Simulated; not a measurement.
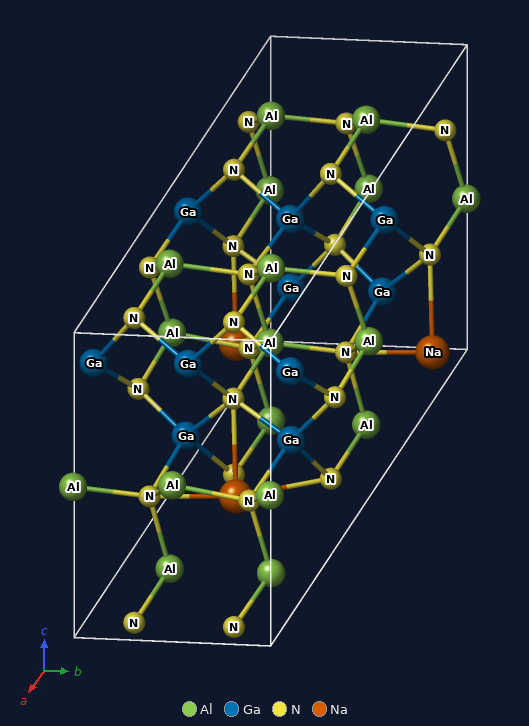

An orthographic ball-and-stick view of the structure, along [111]. The frame is the conventional unit cell; atoms at its boundary are shown with their periodic copies.

The lattice constants are a = 10.29 Å, b = 6.34 Å, c = 7.53 Å, α = 90.00°, β = 133.11°, γ = 90.00°.

The composition is NaAl4Ga4N8.

Which of the Bravais lattices applies?

Base-centred monoclinic.

What are the neighbours of Ga?

Each Ga has four N in a distorted tetrahedral arrangement at about 1.8 to 2.1 Å.

What lies around Al?

Four N in a distorted tetrahedral arrangement at about 1.9 to 2.0 Å.

Describe the connectivity.

The bonds build a three-dimensional framework.

Its origin is a structure listed in the Materials Project, repeated into a supercell with a point defect put in. Later steps of the study changed the cell or its atoms. The atoms were relaxed in a fixed cell with the program, DFT PBE, scalar-relativistic, plane waves, PAW.

A run of the PBE relaxation behind this (17 atoms in its input) took 10 s of wall time on 4 threads of Intel Xeon Platinum 8488C (Sapphire Rapids), with a peak memory of 0.65 GiB. The host was shared with other jobs. The program was a development build.
